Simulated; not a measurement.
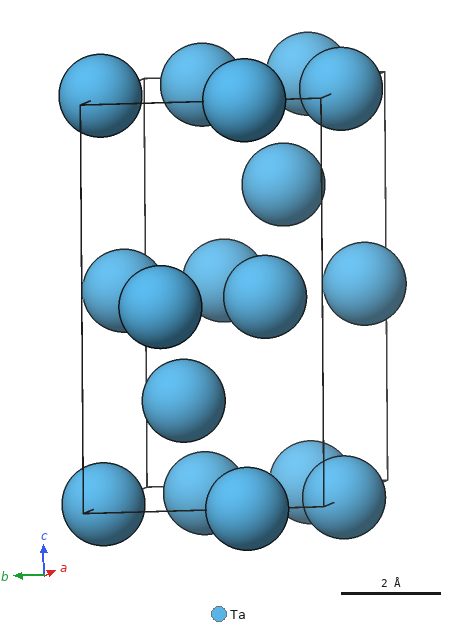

Spheres-only drawing of the structure, looking from a general direction. The unit cell is drawn as a box.

Ta, a = 4.98 Å, b = 5.09 Å, c = 8.38 Å, α = 89.56°, β = 89.78°, γ = 120.48°.

The calculation: DFT r2SCAN, scalar-relativistic, plane waves, PAW, with wavefunction cutoff 500 eV, a 12×12×4 mesh of k-points, Gaussian smearing of 0.15 eV, no spin polarisation.

### What is the band gap, if any?

No gap: in this calculation bands cross the Fermi level.

### Which way would the volume go on relaxing?

The computed pressure is 0.0 GPa, close to zero.

The structure comes from a structure listed in the Materials Project. The cell was then strained or its atoms displaced on purpose. A calculation with the program used it as input.

The r2SCAN single point behind this (8 atoms in its input) took 2.4 min (wall time) on 2 threads of Intel Xeon 6975P-C (Granite Rapids), with a peak memory of 2.8 GiB. The host was shared, and the program was a development build.
